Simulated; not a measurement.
Fe: single-point calculation (part 2 of 2)

The same run, continued: Fe (2 atoms in the cell); DFT, PBE+U, PAW, plane waves, scalar-relativistic, Ueff = 3.3 eV on Fe d, spin-polarised; cutoff 420 eV, 12×6×12 k-mesh, Fermi–Dirac smearing of 0.1 eV, collinear spins. The structure derives from an entry of the Crystallography Open Database. It belongs to a series of runs on one base structure; here: parallel moments, default search for lower states.

Geometry of the input (Å; fractional positions):
```
-1.4550  1.4550  1.4550
2.9100  -2.9100  2.9100
1.4550  1.4550  -1.4550
Fe 0.0000  0.0000  0.0000
Fe 0.0000  0.5000  -0.0000
```

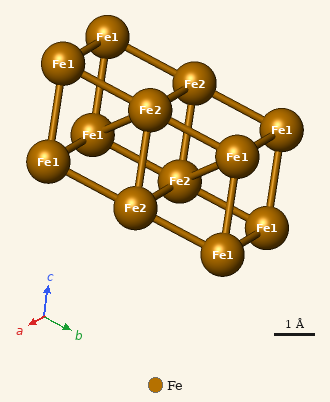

Figure 1. The structure (ball-and-stick view of the cell of the calculation, seen slightly off an axis; atoms are numbered from 1 in the order of the input).

Log, continued:
```
SCF iter   1: F=—  HF=-8956.531556 eV  |F-HF|=—  |Δ(HF+E_count)|=         —  Δρ=8.53e-6 (↑8.53e-6 ↓5.15e-6)  dr2=3.20e-9  dr2_m=9.63e-9  M=5.595 μB ∫|m|=6.032 μB  ethr=3.13e-10  ⟨swp⟩=1.5  Hψ=64204  notcnv=0
SCF iter   2: F=—  HF=-8956.548608 eV  |F-HF|=—  |Δ(HF+E_count)|=   1.71e-2  Δρ=2.38e-3 (↑2.38e-3 ↓1.09e-3)  dr2=9.99e-4  dr2_m=2.93e-4  M=5.612 μB ∫|m|=5.981 μB  ethr=3.13e-6  ⟨swp⟩=1.1  Hψ=35439  notcnv=0
SCF iter   3: F=—  HF=-8956.550127 eV  |F-HF|=—  |Δ(HF+E_count)|=   1.52e-3  Δρ=2.96e-4 (↑1.24e-4 ↓2.96e-4)  dr2=1.20e-5  dr2_m=4.38e-6  M=5.611 μB ∫|m|=5.943 μB  ethr=3.13e-6  ⟨swp⟩=1.0  Hψ=20679  notcnv=0
SCF iter   4: F=—  HF=-8956.550124 eV  |F-HF|=—  |Δ(HF+E_count)|=   2.34e-6  Δρ=4.29e-5 (↑4.29e-5 ↓1.98e-5)  dr2=1.62e-7  dr2_m=1.50e-7  M=5.611 μB ∫|m|=5.942 μB  ethr=1.08e-7  ⟨swp⟩=1.0  Hψ=18253  notcnv=0
an SCF from an earlier converged SCF that another search, or another magnetic order, replaced, along what its orbitals showed of its open shells (or to have them read), with 8 of the crystal's symmetry operations given up, reached no lower state that the run goes on to. This is no proof of a minimum
Symmetry: 4 space group operations
k-points: 260 of 864
iter 1 solved again at ethr=3.13e-10 eV; its pass at ethr=3.13e-6 eV (dr2=1.75e-7 eV) is discarded
SCF iter   1: F=—  HF=-8956.582556 eV  |F-HF|=—  |Δ(HF+E_count)|=         —  Δρ=1.76e-6 (↑1.50e-6 ↓1.76e-6)  dr2=9.78e-10  dr2_m=3.45e-10  M=5.615 μB ∫|m|=5.944 μB  ethr=3.13e-10  ⟨swp⟩=1.4  Hψ=108824  notcnv=0
SCF iter   2: F=—  HF=-8956.578696 eV  |F-HF|=—  |Δ(HF+E_count)|=   3.86e-3  Δρ=7.04e-3 (↑2.46e-3 ↓7.04e-3)  dr2=2.47e-2  dr2_m=1.36e-3  M=5.615 μB ∫|m|=5.944 μB  ethr=3.13e-6  ⟨swp⟩=1.0  Hψ=53162  notcnv=0
SCF iter   3: F=—  HF=-8956.582532 eV  |F-HF|=—  |Δ(HF+E_count)|=   3.84e-3  Δρ=2.62e-4 (↑5.19e-5 ↓2.62e-4)  dr2=3.00e-5  dr2_m=3.38e-6  M=5.615 μB ∫|m|=5.945 μB  ethr=3.13e-6  ⟨swp⟩=1.0  Hψ=27946  notcnv=0
SCF iter   4: F=-8956.582556 eV  HF=-8956.582556 eV  |F-HF|=7.71e-8  |Δ(HF+E_count)|=   2.44e-5  Δρ=1.32e-5 (↑4.40e-6 ↓1.32e-5)  dr2=9.03e-8  dr2_m=6.90e-9  M=5.615 μB ∫|m|=5.944 μB  ethr=3.13e-10  ⟨swp⟩=1.1  Hψ=27434  notcnv=0
SCF 4 converged in 4 iterations: F = -8956.582556 eV  dr2 = 9.03e-8
an SCF along what the orbitals of the run's state read of its open shells (or to have them read: on a GPU, or by another smearing), with 12 of the crystal's symmetry operations given up (260 k-points in place of 154), reached no lower state that the run goes on to. This is no proof of a minimum
the last iteration of the SCF fills more bands at one k-point than at another: 18 at σ=↑ k=6 and 20 at σ=↑ k=7; 12 at σ=↓ k=6 and 14 at σ=↓ k=13 (a band counts as filled where it holds over half of its capacity, the bands of one level by their mean; [...]
no probe read this state for a lower one beside it (scf.lower_state_search): an SCF that set out along what the orbitals read of the open shells (or to have them read: on a GPU, or by another smearing), or from atoms, led to it (look_outside_group), and dielectric_reading bears what that SCF, or the last one behin [...]
SCF converged after 2 iterations
Stability not told: the lowest value that the SCF's own minimisation read on its close, 9.6e-2 (residual 2.5e-4), is positive but too near zero to vouch for directions that it does not look along: no lower mode is shown, and none is ruled out
Magnetization: 5.6150 μB (18.8075 up, 13.1925 down)
Absolute magnetization: 5.9449 μB (∫|ρ↑−ρ↓|, with the PAW one-centre terms)
Spin contamination: 0.1960 ħ² per cell (⟨S²⟩ above its minimum at these occupations)
Per-site moments (μB) at R_I (Å): [(2.9245738275057658, 1.0395552440677456), (2.818551858379431, 1.0395552440677456)]
Free energy (F): -8956.582556 eV
Harris-Foulkes:  -8956.582556 eV  (|F-HF|=1.58e-10)
Internal energy: -8956.531871 eV  (E = F + TS)
E sigma→0 (E₀):  -8956.557214 eV
Entropy (-TS):   -0.050685 eV (-25.343 meV/atom)
Fermi energy:    17.042360 eV
--- Per-component energies (eV) ---
  E_band       = -480.962437
  E_kinetic    = 696.515190
  E_local      = -4340.645319  (includes V_loc(G=0)·N_el)
  E_nonlocal   = 446.664544
  E_hartree    = 1819.223398
  E_xc         = -233.646275
  E_vxc        = -300.685796  (∫ρ·V_xc dr)
  E_hubbard    = 3.600076  (on-site DFT+U / exact-exchange correction)
  E_vhub       = -15.160518  (the Hubbard potential's part of the band-sum identity)
  E_paw        = -2738.162485  (= ΣΔE_a)
  E_vpaw       = -606.096753  (= ΣTr[D̂ρ^β])
  E_aug_tail   = 0.001440  (compensation charges beyond the density's cutoff)
  E_ewald      = -4610.082440
  E_smearing   = -0.050685  (= −TS)
  E_closure    = 0.000000  (closes the sum)
  Σ components = -8956.582556   (vs F -8956.582556, Δ=0.00e0)
--- Forces (eV/Å), atoms counted from 1 ---
  atom   1  Fe     0.00000000    -0.00000000    -0.00000000
  atom   2  Fe     0.00000000     0.00000000     0.00000000
  max |Σ_I F_I| component: 5.05e-29 eV/Å
--- Stress (GPa, compression-positive) ---
        9.259076       0.000000      -2.362667
        0.000000       5.869638      -0.000000
       -2.362667       0.000000       9.259076
  P = ⅓ Tr σ = 8.1293 GPa (81.293 kbar)
--- Band table (eV; the first three rows and the last of 308) ---
  k-point 0 ↑: bands = ["-71.2869", "-70.9661", "-37.5616", "-37.2131", "-37.0934", "-37.0547", "-36.8456", "-36.7515", "8.6793", "10.8172", "11.9613", "13.0301", "13.0344", "13.1209", "14.0897", "14.1007", "14.3697", "14.4079", "15.5336", "17.2373", "23.2003", "34.1657", "35.5358", "38.9169"]
  k-point 1 ↑: bands = ["-71.2844", "-70.9639", "-37.5566", "-37.2174", "-37.1048", "-37.0625", "-36.8546", "-36.7539", "8.9481", "10.9561", "12.0009", "12.9986", "13.0267", "13.2179", "13.9800", "14.0811", "14.2318", "14.3567", "15.0757", "17.6835", "23.7190", "32.8906", "35.0538", "38.7640"]
  k-point 2 ↑: bands = ["-71.2781", "-70.9583", "-37.5457", "-37.2298", "-37.1443", "-37.0759", "-36.8774", "-36.7574", "9.6940", "11.3404", "12.0723", "12.8164", "12.9943", "13.3525", "13.6211", "13.9714", "14.1376", "14.3305", "14.7092", "18.1598", "25.1839", "30.1161", "35.1005", "35.3721"]
  k-point 153 ↓: bands = ["-67.7635", "-67.6016", "-34.0305", "-33.9745", "-33.9238", "-33.9197", "-33.8869", "-33.6618", "14.6230", "15.7700", "15.8833", "16.3639", "16.7791", "18.0490", "18.4091", "18.7340", "19.3459", "21.3860", "22.8662", "23.1124", "25.1335", "25.5182", "30.3159", "30.4415"]
Occupation matrices written to [file]
```

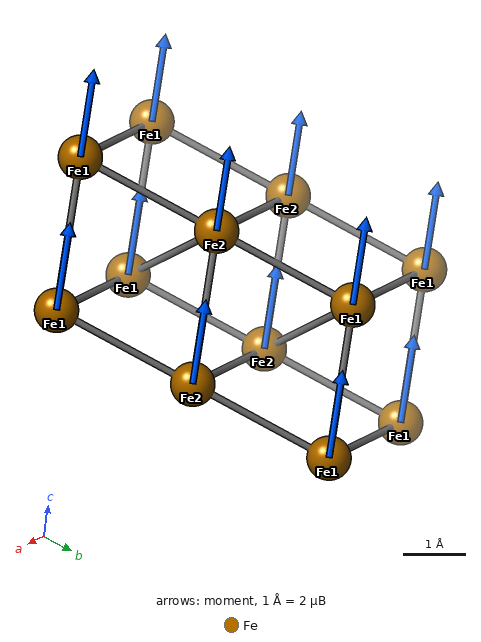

Figure 2. Magnetic moments of the sites as blue arrows (ball-and-stick view of the cell of the calculation, seen slightly off an axis; atoms are numbered from 1 in the order of the input); small moments hardly show. The run is collinear, so the axis drawn is arbitrary. Site moments: Fe1 (2.92 μB); Fe2 (2.82 μB). They are counted near the atoms and needn't add up to the moment of the cell.

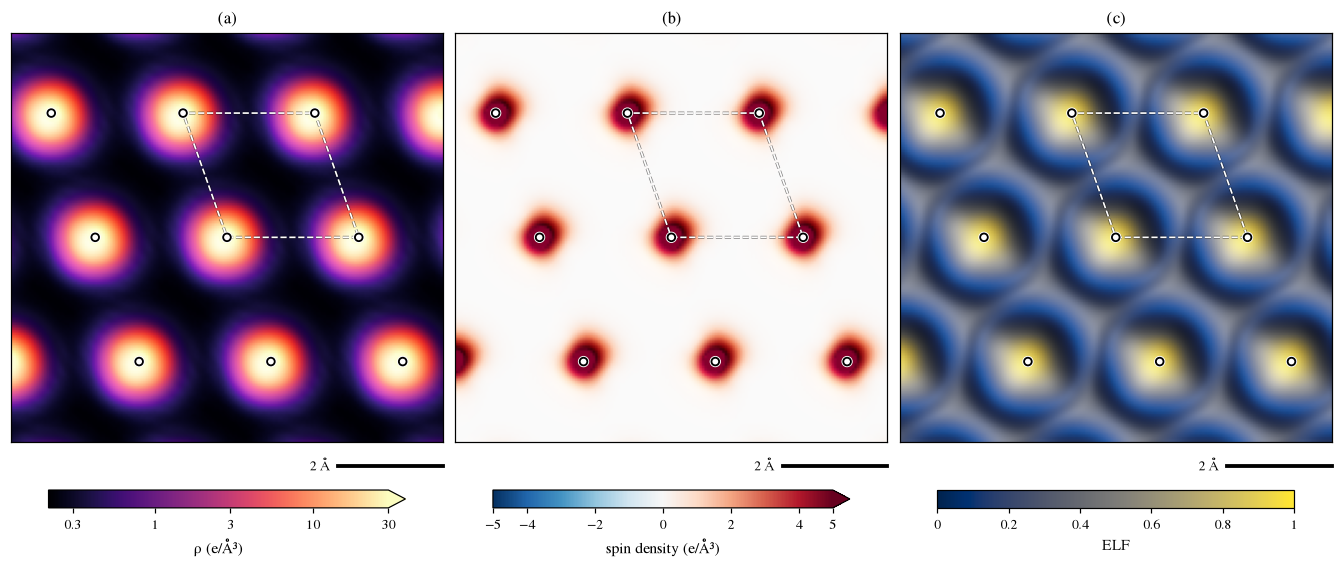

Figure 3. (a) valence electron density; (b) magnetisation density (up minus down); (c) ELF on the (010) plane of the calculation cell. Circles mark the nuclei in the plane (Fe). Atoms in the plane: Fe. Fe–Fe (2.52 Å): ρ is about 0.29 e/Å³ halfway; the ELF is about 0.20 at the midpoint (no localised pair between them). Away from the nuclei the density in this plane falls to 0.21 e/Å³ at its lowest. The strong features right at Fe lie inside the PAW spheres (semicore, d or f shells) and say nothing about bonding. The cell of the calculation (2 atoms) carries 5.6 μB net. In a PAW calculation such maps are meaningful between the atoms, not at the nuclei.

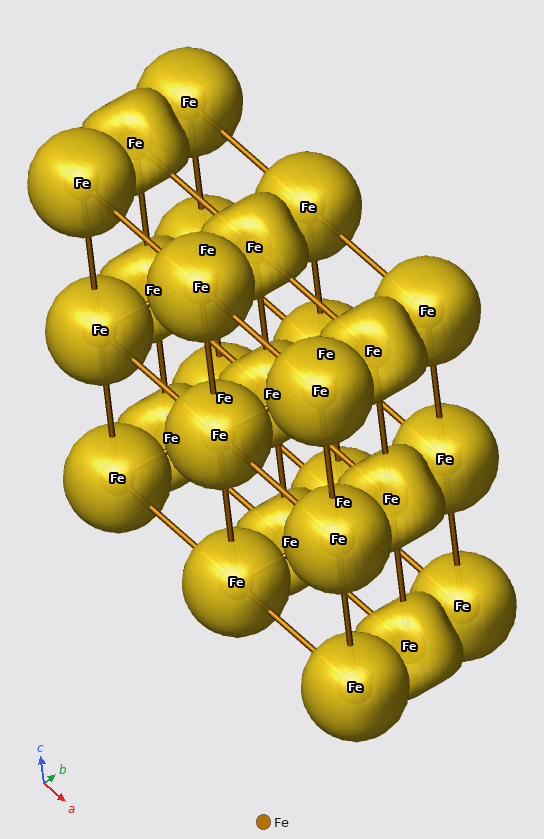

Figure 4. Isosurface of the spin density (up minus down) at +0.3 e/Å³ (yellow), seen slightly off an axis. Sticks mark near contacts. The outline is the calculation cell. The cell of the calculation (2 atoms) carries 5.6 μB net.

Summary:

- outcome: converged
- space group (tolerance 0.01 Å): Im-3m (229)
- electrons treated: 32
- free energy: −8956.5826 eV
- Fermi energy: 17.042 eV
- net moment of the cell: 5.62 μB
- integrated absolute moment: 5.94 μB
- pressure: 8.13 GPa
- largest force (length of the vector): under 0.001 eV/Å
- wall time: 96 s (CPU time 3.1 min)
- peak memory: 1.2 GiB

Remarks:

The program warns: no lower state was ruled out. The cell is under a pressure of 8.1 GPa at this level, so it is not at its volume of zero pressure.

Hardware used: 2 threads of Arm Neoverse V1. The host was shared, and the program was a development build.
